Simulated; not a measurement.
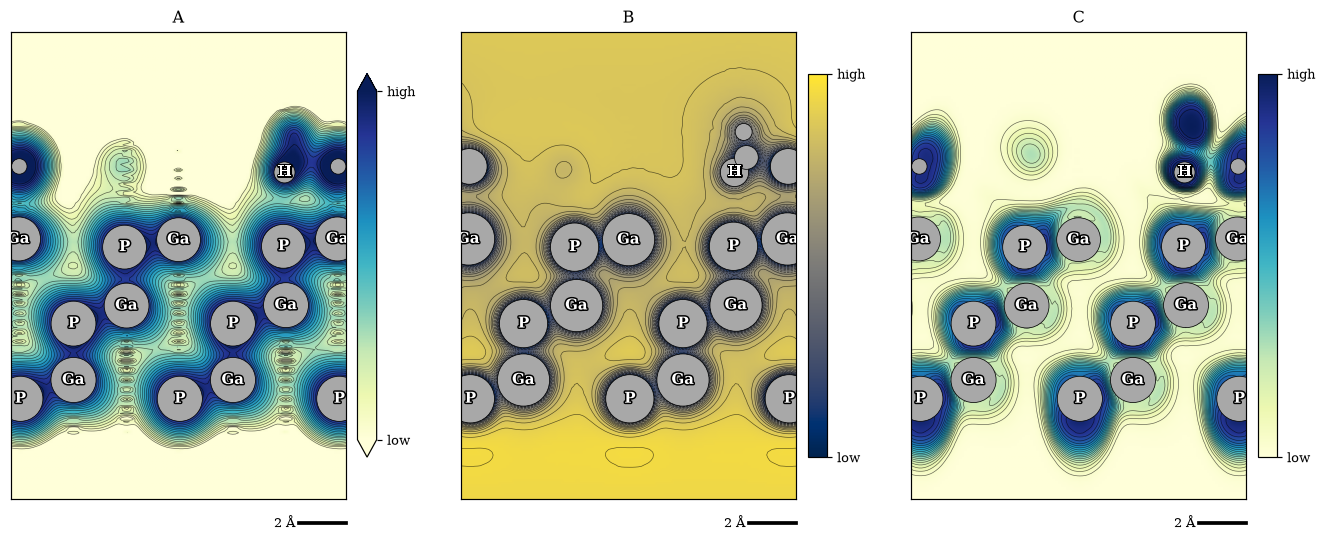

Ga12P12H2CCl2 (slab): 3 fields on the (110) plane of the calculation cell, a cut from vacuum to vacuum, with unlabelled colour scales. Grey discs cover the atomic cores.

Relaxed with some atoms or directions held in place (force components of up to 0.6 eV/Å remain).

Theory: DFT PBE+D3(BJ), scalar-relativistic, plane waves, PAW.

Match the panels to the quantities (electron localisation function, electrostatic potential energy of an electron and valence pseudo-density).

Answer. Panel A: valence pseudo-density. Panel B: electrostatic potential energy of an electron (low next to the atoms, rising into the space between them). Panel C: electron localisation function. From the grid: Ga–P (2.30 Å): ρ is about 0.6 e/Å³ halfway; the ELF peaks at about 0.90 in the valence shell of P, 0.9 Å from its nucleus, and is about 0.75 at the midpoint. Ga–P (2.36 Å): the density is about 0.54 e/Å³ at the midpoint; the ELF peaks at about 0.90 in the valence shell of P, 0.9 Å from its nucleus, and is about 0.75 at the midpoint.

Cost: the PBE+D3(BJ) relaxation behind this (29 atoms in its input) needed 32 min of wall time on 4 threads of Arm Neoverse V1, with a peak memory of 4.2 GiB. The host was shared, so the time is rough. The program was a development build.
